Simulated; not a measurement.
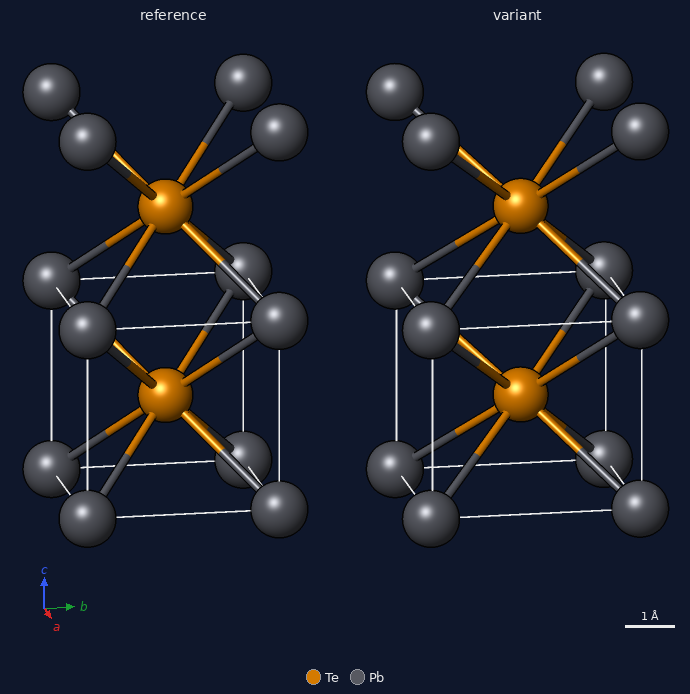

Left: a symmetric starting cell of TePb. Right: the same structure after one change, at the same scale. A ball-and-stick model of the cell of the calculation, repeated 1 × 1 × 2 with one cell outlined, seen slightly off an axis.

Computed with DFT PBEsol, scalar-relativistic, plane waves, PAW. Settings: plane-wave cutoff 420 eV; k-point mesh 10 × 8 × 10; occupations gaussian; smearing width 0.1 eV; no spin polarisation.

Question: What distinguishes the right structure from the left one?

Answer: The cell is strained by +9.0 % along b and none across it (volume +9.1 %) and atoms are displaced by 0.03 Å relative to the cell: Pb 0.03 Å along −b, Te 0.03 Å along +b. No relaxation follows. The starting cell wasn't computed here and needn't be at equilibrium, so the pressure needn't be due to the change alone.

Question: What does the change do?

Answer: Near-neighbour distances before and after: Pb–Te 3.466 → 3.535 to 3.615 Å. The space group (tolerance 0.01 Å) goes from Pm-3m (No. 221) to P4mm (No. 99). The pressure is −5.3 GPa (not all of it need come from the change, since the unchanged cell can be under pressure at this level too). The principal stresses (compression positive) are −7.0 GPa along b and −4.5 GPa across it. The largest forces, 0.079 eV/Å, act on Te and Pb; on the Pb atom it points along −b. The forces point along the displacements, not back (cosine 1.00).

The PBEsol single point behind this (2 atoms in its input) took 22 s (wall time) on one thread (processor not recorded). Command: `dft run input.yaml --threads 1 --pin off --max-ram 1331MiB --backend cpu --events-out ev --progress --plain --runs-dir out`. The program was a development build.
